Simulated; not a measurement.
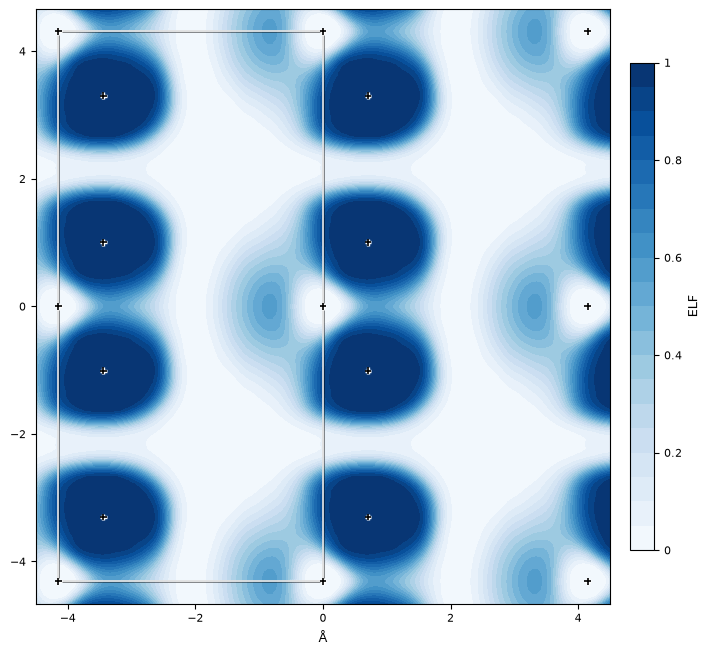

The ELF on a plane through atoms (crosses mark nuclei in the plane).

Level of theory: DFT PBEsol, scalar-relativistic, plane waves, PAW.

Candidates:
A. RbBH4, a = 6.09 Å, b = 6.10 Å, c = 4.15 Å, α = 90.00°, β = 90.00°, γ = 90.00°. Space group C222.
B. TiCo3, a = 3.61 Å, b = 3.61 Å, c = 3.61 Å, α = 90.00°, β = 90.00°, γ = 90.00°. Space group Pm-3m; computed pressure about −10 GPa in this cell; spin-polarised.
C. Cu, a = 2.89 Å, b = 2.89 Å, c = 2.75 Å, α = 90.00°, β = 90.00°, γ = 90.00°. Space group I4/mmm; a structure from a database of computed crystals, not necessarily the ambient phase; computed without spin polarisation.

Question: Which candidate gave the map?

Answer: Candidate A: RbBH4 on the (110) plane of the conventional cell, which holds B and H. B–H (1.23 Å): the ELF climbs to about 1 towards the hydrogen, as it does in any bond to H (an ordinary covalent bond to hydrogen).

Cost: 3 timed runs behind this (PBEsol single point) took 14 to 52 s of wall time each, on one thread of Arm Neoverse V1 or Intel Xeon 6975P-C (Granite Rapids). The hosts were shared, so the times are rough. The program was a development build.
